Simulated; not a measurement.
The calculation's input:

```
crystal:
  lattice:
    - [-3.248897, 3.41447, 3.414021]
    - [3.248897, -3.41447, 3.414021]
    - [3.248897, 3.41447, -3.414021]
  atoms:
    - { symbol: Sn, position: [0.5, 0.0, 0.0] }
    - { symbol: Sn, position: [0.5, 0.5, 0.5] }
    - { symbol: Sn, position: [0.003599, 0.753599, 0.25] }
    - { symbol: Sn, position: [0.996401, 0.246401, 0.75] }
    - { symbol: O, position: [0.806496, 0.803774, 0.497278] }
    - { symbol: O, position: [0.806496, 0.309218, 0.002722] }
    - { symbol: O, position: [0.302435, 0.24594, 0.056495] }
    - { symbol: O, position: [0.689445, 0.24594, 0.443505] }
    - { symbol: O, position: [0.310555, 0.75406, 0.556495] }
    - { symbol: O, position: [0.193504, 0.690782, 0.997278] }
    - { symbol: O, position: [0.697565, 0.75406, 0.943505] }
    - { symbol: O, position: [0.193504, 0.196226, 0.502722] }
hamiltonian:
  xc: lda
  pseudopotentials: { kind: paw }
kpoints:
  mp_grid: { grid: [5, 5, 5] }
scf:
  occupations: { method: fermi_dirac, width: 0.05 }
output:
  forces: true
  stress: true
  eigenvalues: true
  write_density: true
  write_potential: true
  elf: true
  volumetric_format: npy
relax:
  f_tol: 0.01
  max_steps: 40
  cell: { stress_tol: 0.05, p_target: 5.0 }
```

Run with:

```sh
dft run input.yaml --threads 4 --pin off --max-ram 11264MiB --backend cpu --events-out ev --progress --plain --runs-dir out
```

The fields are those of the run's last geometry, not of the input's.

Space group P4₂/mnm (the run itself found Imma); a cell that goes back to a database of computed crystals (as listed there, or changed since), not necessarily the ambient phase; computed pressure about 5 GPa in this cell.

Computed with Kohn-Sham DFT of a periodic cell, LDA, built-in PAW.

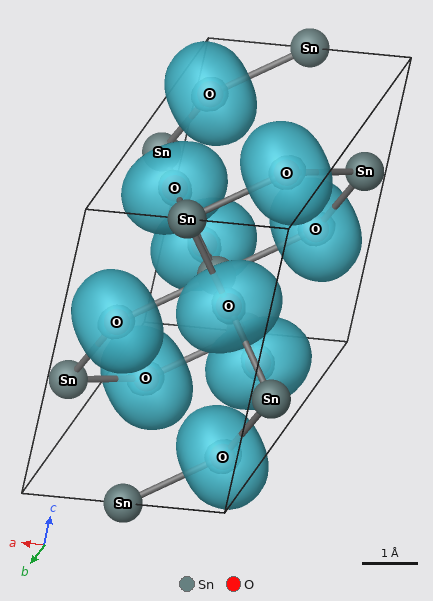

SnO$_{2}$. Isosurface of the electron localisation function at 0.65 (cyan), seen at an oblique angle. Core shells and regions of very low density are left out. Sticks mark near contacts.

Core electrons are frozen (PAW), and the valence fields are smoothed inside the atomic spheres.

### What do the ELF domains correspond to?

The surface consists of eight regions wrapped around O (the valence shell of each), counted in one cell of 12 atoms. Regions shared between cells count once. Profiles from the grid: Sn–O (2.02 Å): the ELF peaks at about 0.80 in the valence shell of O, 0.6 Å from its nucleus, and is about 0.25 at the midpoint; no localised pair shows between them.

### Does the calculation give a band gap?

It is gapped, with a Kohn–Sham gap of 1.4 eV on the k-point mesh (the band edges may lie off the mesh, which would make the gap smaller).

The LDA cell relaxation behind this (12 atoms in its input) took 38 s (wall time) on 4 threads of Arm Neoverse V2, with a peak memory of 0.64 GiB. The host was shared with other jobs. The program was a development build.
